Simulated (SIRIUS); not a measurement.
LiBr

Input

```
{
  "control": {
    "processing_unit": "cpu",
    "std_evp_solver_name": "lapack",
    "gen_evp_solver_name": "lapack",
    "verbosity": 2,
    "print_forces": true,
    "ortho_rf": true,
    "use_second_variation": true,
    "rmt_max": 3.0,
    "num_bands_to_print": 20,
    "save_wf": true
  },
  "parameters": {
    "electronic_structure_method": "full_potential_lapwlo",
    "xc_functionals": ["XC_GGA_X_PBE_SOL", "XC_GGA_C_PBE_SOL"],
    "core_relativity": "dirac",
    "valence_relativity": "iora",
    "num_fv_states": 20,
    "smearing": "fermi_dirac",
    "smearing_width": 0.0018374661,
    "pw_cutoff": 20,
    "gk_cutoff": 3.5,
    "lmax_apw": 10,
    "lmax_rho": 8,
    "lmax_pot": 8,
    "num_mag_dims": 0,
    "auto_rmt": 0,
    "ngridk": [8, 8, 8],
    "shiftk": [0, 0, 0],
    "num_dft_iter": 80,
    "energy_tol": 1e-07,
    "density_tol": 1e-05,
    "use_symmetry": true
  },
  "settings": {"tol_ne": 1e-10},
  "iterative_solver": {"type": "exact"},
  "mixer": {"type": "anderson", "beta": 0.5, "max_history": 8},
  "unit_cell": {
    "lattice_vectors": [[0.0, 5.1979751647, 5.1979751647], [5.1979751647, 0.0, 5.1979751647], [5.1979751647, 5.1979751647, 0.0]],
    "atom_types": ["Br", "Li"],
    "atom_files": {"Br": "Br.json", "Li": "Li.json"},
    "atoms": {"Br": [[0.5, 0.5, 0.5]], "Li": [[0.0, 0.0, 0.0]]}
  }
}
```

Launched as:

```sh
OMP_NUM_THREADS=1 sirius.scf --input=sirius_start.json --output=start.json
OMP_NUM_THREADS=1 sirius.scf --input=sirius.json --output=output.json --task=1
```

Below, planes, directions and counts refer to the conventional cell (a = 5.50 Å, b = 5.50 Å, c = 5.50 Å, α = 90.00°, β = 90.00°, γ = 90.00°).

Space group Fm-3m.

Theory: Kohn-Sham DFT of a periodic cell, PBEsol, all-electron FP-LAPW in SIRIUS.

**Predict the electron density between the atoms.**

Li–Br (2.75 Å): the density is about 0.2 e/Å³ at the midpoint.

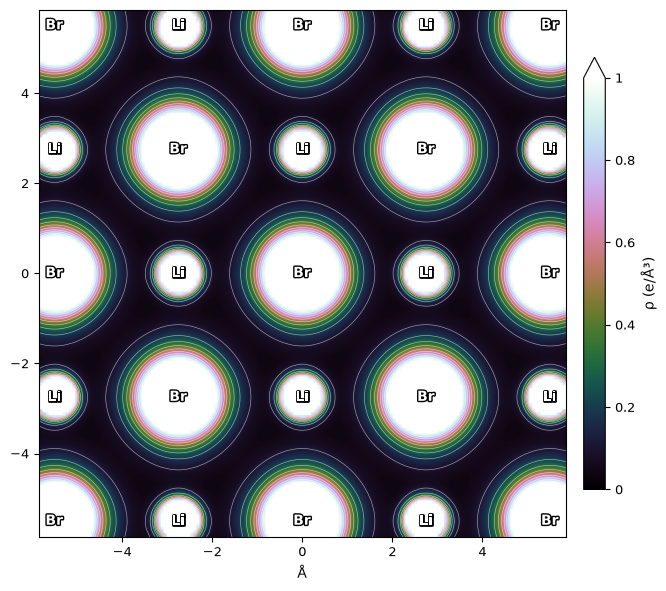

Computed electron density on the (001) plane of the conventional cell. 

The calculation treats all electrons.

Run time: a run of the PBEsol single point behind this (2 atoms in its input) took 33 s (wall time) on one thread of Intel Xeon Platinum 8488C (Sapphire Rapids). The host was shared with other jobs.
